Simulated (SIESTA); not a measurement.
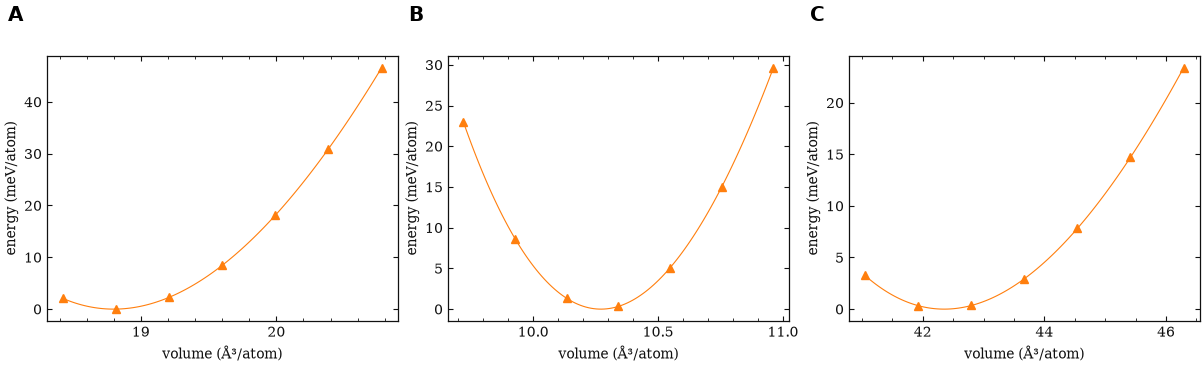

Each panel shows the energy against volume for one of these solids: Cs₂SnI₆, Fm-3m (No. 225); SiC, P6_3mc (No. 186); ZnS, P6_3mc (No. 186).

Computed with SIESTA 5.4.2: DFT in numerical atomic orbitals with pseudopotentials, no spin polarisation; energies at scaled volumes of the given cell, shape and fractions fixed, counted from the fit's minimum, third-order Birch-Murnaghan fit. Level: LDA.

Which panel belongs to which solid?

Answer. A is ZnS (energy from 0.00 meV/atom to 46.54 meV/atom, V0 18.8 Å³/atom, B0 85.5 GPa); B is SiC (energy from 0.33 meV/atom to 29.62 meV/atom, V0 10.27 Å³/atom, B0 228 GPa); C is Cs₂SnI₆ (energy from 0.34 meV/atom to 23.36 meV/atom, V0 42.35 Å³/atom, B0 24.5 GPa).

For Cs₂SnI₆, limits of the calculation: mulliken charges mean little with such far-reaching orbitals; the atomic fractions, and in a volume scan the shape, are frozen while scaling, which makes layered, chain and framework solids too stiff.

For SiC, limits of the calculation: the atomic fractions, and in a volume scan the shape, are frozen while scaling, which makes layered, chain and framework solids too stiff.

For ZnS, limits of the calculation: mulliken charges mean little with such far-reaching orbitals; short basis over semicore shells; valence orbitals made in semicore potential; the atomic fractions, and in a volume scan the shape, are frozen while scaling, which makes layered, chain and framework solids too stiff.

Run times: 3 timed runs behind this (LDA equation of state; inputs of 4 to 12 atoms) took 6.1 to 16 min of wall time each, on one thread of various Arm Neoverse and Intel Xeon processors. The hosts were shared with other jobs, which can slow a run.
